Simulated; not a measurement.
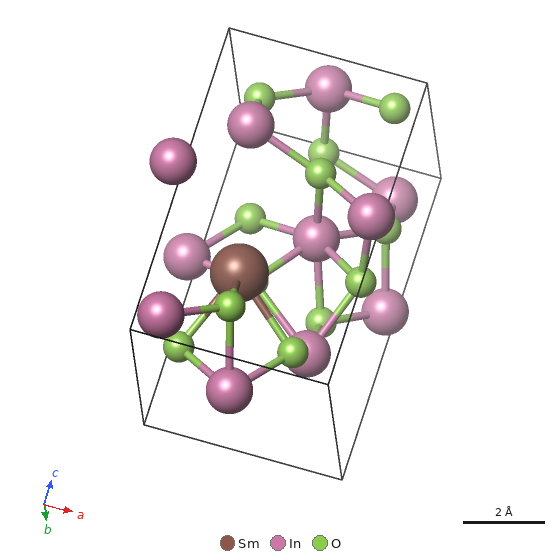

The figure gives a ball-and-stick picture of the atoms, viewed from a general direction. The lines enclose the supercell; boundary atoms appear with their images. The host is In2O3, in a cell of 20 sites, and the cell is neutral.

What kind of defect was put in?

Samarium on an indium site (a substitutional impurity). It is bonded to six O at about 2.2 to 2.4 Å. Not all metal-metal contacts are counted.

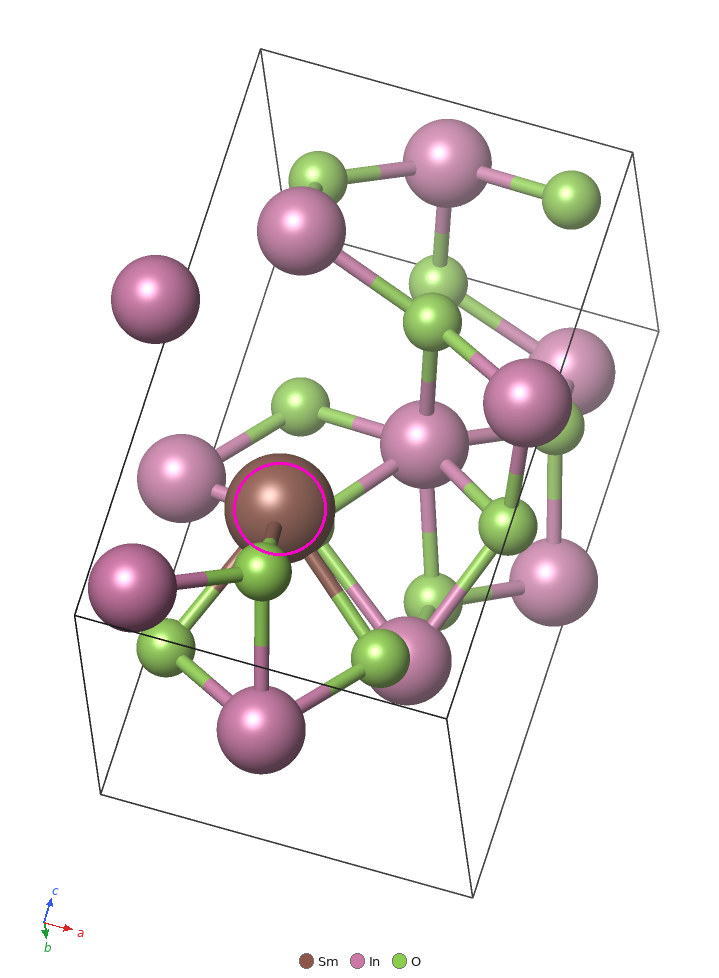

The same cell with a ring at the defect's site.

The atoms were relaxed in the host's cell with DFT PBEsol+U, scalar-relativistic, plane waves, PAW.

Time and hardware: the PBEsol+U relaxation behind this took 4.8 min of wall time on 8 threads of Arm Neoverse V1. Shared machine; development build.
